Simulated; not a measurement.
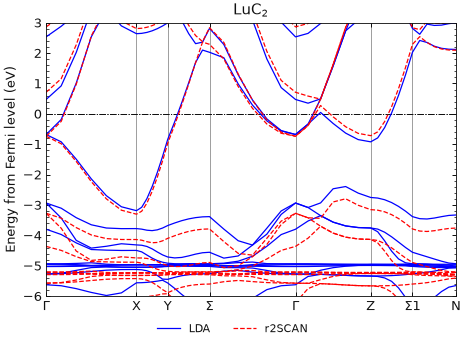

Band structures of LuC₂, space group I4/mmm, 3 atoms in the primitive cell (a = 3.566 Å, c = 6.058 Å (tetragonal axes)), by two methods on the same cell. Each is counted from its own Fermi level.

Question: How do the methods compare?

Answer: Both give a metal. Levels within 1 eV of the Fermi level differ by 0.12 eV on average and by 0.24 eV at most (at Γ). Filled levels 1 to 5 eV under it lie 0.36 eV higher on average in LDA than in r2SCAN.

Settings. LDA: all-electron LAPW, no spin polarisation, no spin-orbit coupling, 10×10×10 k mesh, Fermi-Dirac smearing of 0.05 eV. r2SCAN: all-electron LAPW, no spin polarisation, no spin-orbit coupling, 10×10×10 k mesh, Fermi-Dirac smearing of 0.05 eV.

In reduced coordinates of the cell that was run, X is (0, 0, 0.5), Y is (−0.173, 0.173, 0.5), Σ is (−0.337, 0.337, 0.337), Z is (0.5, 0.5, −0.5), Σ1 is (0.337, 0.663, −0.337) and N is (0, 0.5, 0). The cell is at −2 GPa in r2SCAN and −10 GPa in LDA. Spin-orbit coupling is left out, which matters for Lu. Semilocal functionals put the filled 4f levels of Lu too high. The cell comes from a database of computed structures, and whether it is the stable form of this composition wasn't checked.

Wall times with 3 atoms in the input: LDA band structure, 45 s; r2SCAN band structure, 58 s. They ran on 2 threads of Intel Xeon Platinum 8375C (Ice Lake). Launch command: `dft run input.yaml --threads 2 --pin off --max-ram 8192MiB --backend cpu --events-out ev --progress --plain --runs-dir out`. Each time covers all that its run computed. The hosts were shared, and the program was a development build.
